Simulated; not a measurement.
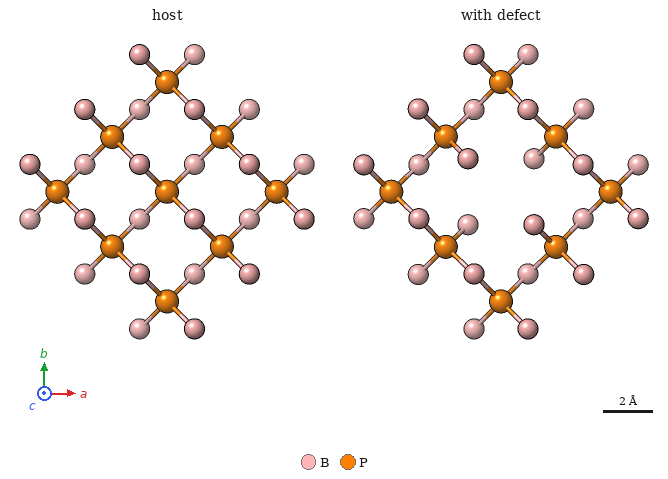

Left: perfect BP. Right: the same region with one point defect, after relaxing the atoms in a supercell of 32 sites. The picture is a ball-and-stick view of the atoms within 6.0 Å of one point, in a slice 4.2 Å thick across the line of sight, seen along the c axis.

Computed with DFT PBE, scalar-relativistic, plane waves, PAW. Settings: plane-wave cutoff 420 eV; k-point mesh 2 × 2 × 2; occupations gaussian; smearing width 0.01 eV; mesh shifted by (0.5, 0.5, 0.5); no spin polarisation. The cell is small and the k-mesh coarse, so the numbers are rough. A uniform background neutralises the charged cell. The axes drawn are those of the host's conventional cell.

### What kind of defect was made?

A phosphorus atom is taken out (a vacancy).

The charge state of the cell is +3.

### What does the relaxation do around it?

Around the empty P site the host had 4 B at 1.97 Å; after relaxation the nearest atoms are 4 B at 2.36 to 2.38 Å. Of the host's atoms, a boron atom moves furthest from its site, by 0.40 Å.

Wall times, where recorded: PBE single point (32 atoms), 1.7 s on 4 threads of Arm Neoverse V2; PBE relaxation (31 atoms), 15 s on 4 threads of Intel Xeon Platinum 8488C (Sapphire Rapids). The times give a sense of scale, and aren't a controlled comparison. The machines were shared, and the program was a development build.
